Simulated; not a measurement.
Consider LiPb.

```
Li Pb
1.0
     3.59244    0.00000    0.00000
     0.00000    3.59244    0.00000
     0.00000    0.00000    3.52200
Li Pb
1 1
Direct
  0.50000 0.50000 0.50000
  0.00000 0.00000 0.00000
```

Space group P4/mmm; changed on purpose from its base cell (strain +0.0200 x Voigt [1, 1, 0, 0, 0, 0], atoms carried along); computed without spin polarisation.

The calculation used DFT r2SCAN, scalar-relativistic, plane waves, PAW.

What will maps of the valence pseudo-density and electron localisation function show?

Li–Pb (3.09 Å): ρ is about 0.13 e/Å³ halfway; the ELF is about 0.40 at the midpoint.
Pb–Pb (3.52 Å): the density is about 0.14 e/Å³ at the midpoint; the ELF is about 0.30 at the midpoint.

Does the calculation make it a metal, or give it a gap?

It has no gap at the Fermi level at this level of theory.

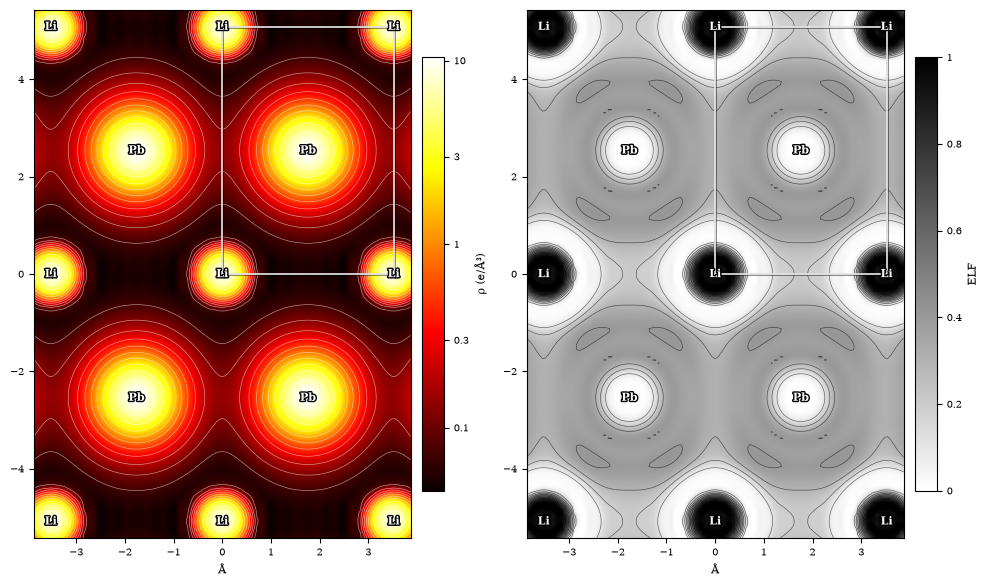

Computed valence pseudo-density and electron localisation function on the (110) plane of the conventional cell, in this order. 

Core electrons are frozen (PAW), and the valence fields are smoothed inside the atomic spheres.

The r2SCAN single point behind this (2 atoms in its input) took 37 s of wall time on one thread of Arm Neoverse V1, with a peak memory of 0.54 GiB. The command was `dft run input.yaml --threads 1 --pin off --max-ram 2560MiB --backend cpu --events-out ev --progress --plain --runs-dir out`. The host was shared, so the time is rough. The program was a development build.
